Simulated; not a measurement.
Consider Si₈AsC₈ (cell with a defect).

Input file:

```
crystal:
  lattice:
    - [0.0, 4.348, 4.348]
    - [4.348, 0.0, 4.348]
    - [4.348, 4.348, 0.0]
  atoms:
    - { symbol: Si, position: [0.0, 0.0, 0.0] }
    - { symbol: C, position: [0.125, 0.125, 0.125] }
    - { symbol: Si, position: [0.0, 0.0, 0.5] }
    - { symbol: C, position: [0.125, 0.125, 0.625] }
    - { symbol: Si, position: [0.0, 0.5, 0.0] }
    - { symbol: C, position: [0.125, 0.625, 0.125] }
    - { symbol: Si, position: [0.0, 0.5, 0.5] }
    - { symbol: C, position: [0.125, 0.625, 0.625] }
    - { symbol: Si, position: [0.5, 0.0, 0.0] }
    - { symbol: C, position: [0.625, 0.125, 0.125] }
    - { symbol: Si, position: [0.5, 0.0, 0.5] }
    - { symbol: C, position: [0.625, 0.125, 0.625] }
    - { symbol: Si, position: [0.5, 0.5, 0.0] }
    - { symbol: C, position: [0.625, 0.625, 0.125] }
    - { symbol: Si, position: [0.5, 0.5, 0.5] }
    - { symbol: C, position: [0.625, 0.625, 0.625] }
    - { symbol: As, position: [0.55913346, 0.81007253, 0.81426106], spin: 1.0 }
magnetization:
  spin_polarized: true
basis:
  ecutwfc: 420.0
kpoints:
  mp_grid: { grid: [3, 3, 3] }
hamiltonian:
  xc: pbe
  pseudopotentials: { kind: paw, paw: { folder: soft_1 } }
scf:
  occupations: { method: fermi_dirac, width: 0.05 }
  lower_state_search: "off"
relax:
  f_tol: 0.03
  max_steps: 60
  adjacent_minimum: "off"
output:
  write_density: true
  write_potential: true
  elf: true
  volumetric_format: npy
```

Launched as:

```sh
dft run input.yaml --threads 2 --pin off --max-ram 5120MiB --backend cpu --events-out ev --progress --plain --runs-dir out
```

The fields are those of the run's last geometry, not of the input's.

PAW files of the earlier set (soft_1); the program warned that a starting moment wasn't kept; spin-polarised, but the moments vanished.

Theory: DFT PBE, scalar-relativistic, plane waves, PAW.

Question: Predict the valence pseudo-density and electron localisation function between the atoms.

Answer: Si–C (1.85 Å): ρ at the midpoint is about 0.93 e/Å³; the ELF peaks at about 0.95 between the atoms.
Si–C (1.88 Å): ρ is about 0.88 e/Å³ halfway; the ELF peaks at about 0.90 between the atoms.

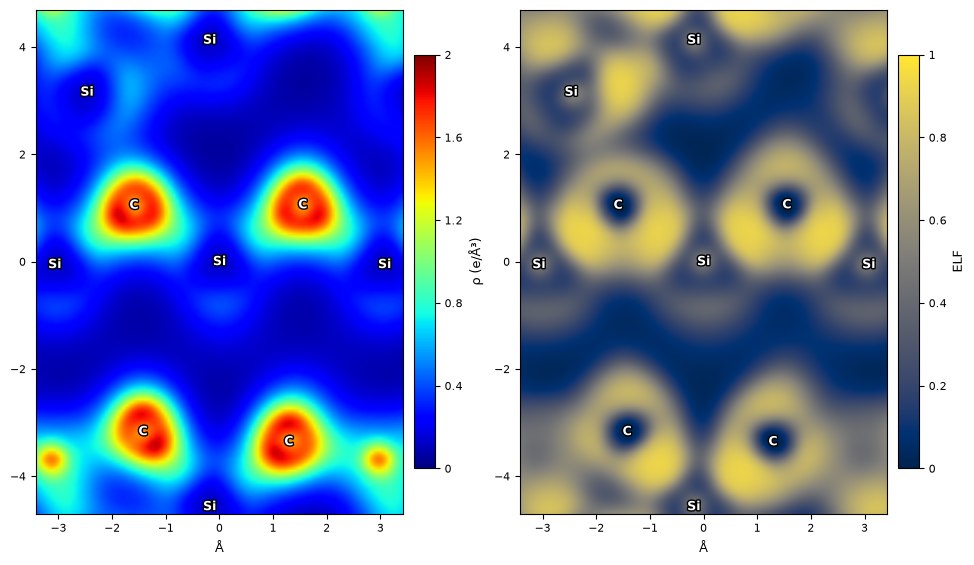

Computed valence pseudo-density and electron localisation function on the (11̄0) plane of the calculation cell, in this order. Atoms just off the plane (As, 0.7 Å away) can leave unmarked features too.

The PBE relaxation behind this (17 atoms in its input) took 3.8 min of wall time on 2 threads of Arm Neoverse V2, with a peak memory of 0.59 GiB. The host was shared with other jobs. The program was a development build.
